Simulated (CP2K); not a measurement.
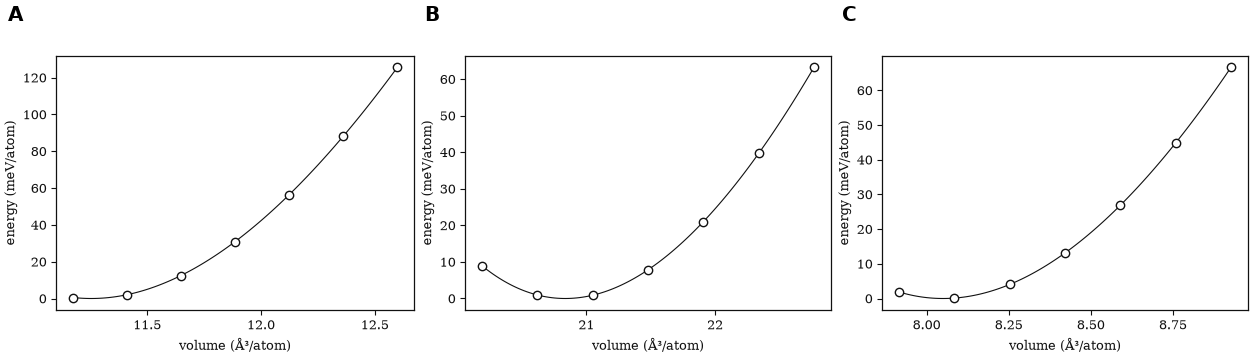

Each panel shows the energy against volume for one of these solids: AlN, Fm-3m (No. 225); In₂Pt, Fm-3m (No. 225); RuN, F-43m (No. 216).

Method: DFT in Gaussian orbitals with a plane-wave density, no spin polarisation; energies at scaled volumes of the given cell, shape and fractions fixed, counted from the fit's minimum, third-order Birch-Murnaghan fit (CP2K 2026.2). Level: LDA.

Which panel belongs to which solid?

A is RuN (energy from 1 meV/atom to 126 meV/atom, V0 11.25 Å³/atom, B0 309 GPa); B is In₂Pt (energy from 0.90 meV/atom to 63.22 meV/atom, V0 20.84 Å³/atom, B0 134 GPa); C is AlN (energy from 0.12 meV/atom to 66.63 meV/atom, V0 8.05 Å³/atom, B0 264 GPa).

For In₂Pt, limits of the calculation: spin-orbit coupling left out, heavy elements.

Cost: 3 timed runs behind this (LDA equation of state; inputs of 2 to 3 atoms) took 13 to 23 min of wall time each, on one thread of various AMD EPYC, Arm Neoverse and Intel Xeon processors. The hosts were shared with other jobs, which can slow a run.
